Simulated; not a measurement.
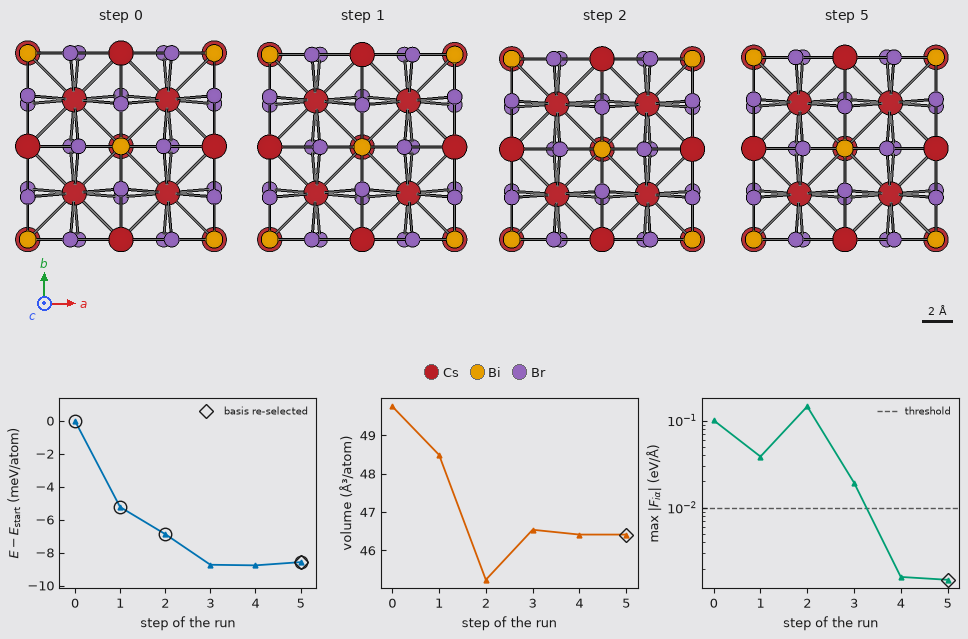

Frames of a relaxation of crystalline Cs₃BiBr₆ (built on the database structure type), marked on the history of the run. Style: ball-and-stick. Shown: the conventional cell (4 times the calculation's cell), along the c axis. Lengths and directions refer to the drawn axes.

These are results of an electronic-structure code, DFT, PBEsol, plane waves, PAW, not measurements. Set-up: plane-wave cutoff 420 eV; k-point mesh 4 × 4 × 4; occupations fermi dirac; smearing width 0.03 eV; no spin polarisation; cell and atoms relaxed; force threshold 0.01 eV/Å; at most 120 steps.

### Describe the path.

The energy falls by 8.6 meV per atom in 4 accepted moves (5 points after the start). Largest force component: 0.1 eV/Å at the start, 0.0015 eV/Å at the end. Pressure: −0.84 GPa at the start and 0.00 GPa at the end. At 1 point the geometry stayed and the basis and grid were re-selected for the new cell (energy shift of 0.2 meV per atom at most each time). The largest moves relative to the cell, 0.026 Å, are those of Br atoms. Cs and Bi stay in place. Cell: a = b = c 12.579 → 12.291 Å (−2.3 %). Volume −6.7 %. Among the contacts that change: Br–Cs 3.418 → 3.314 Å, Br–Cs 4.456 → 4.352 Å, Bi–Br 2.872 → 2.831 Å. The space group stays Fm-3m (No. 225). From step 0 to 1: volume −2.5 %, energy −5.2 meV per atom. From step 1 to 2: Br atoms move most (0.06 Å), volume −6.7 %, energy −1.6 meV per atom. From step 2 to 5: Br atoms move most (0.03 Å), volume +2.6 %, energy −1.7 meV per atom.

The PBEsol relaxation behind this (10 atoms in its input) took 44 s of wall time on 4 threads of Arm Neoverse N1, with a peak memory of 1.1 GiB. Launch command: `dft run input.yaml --threads 4 --pin off --max-ram 4608MiB --backend cpu --events-out ev --progress --plain --runs-dir out`. The host was shared, so the time is rough. The program was a development build.
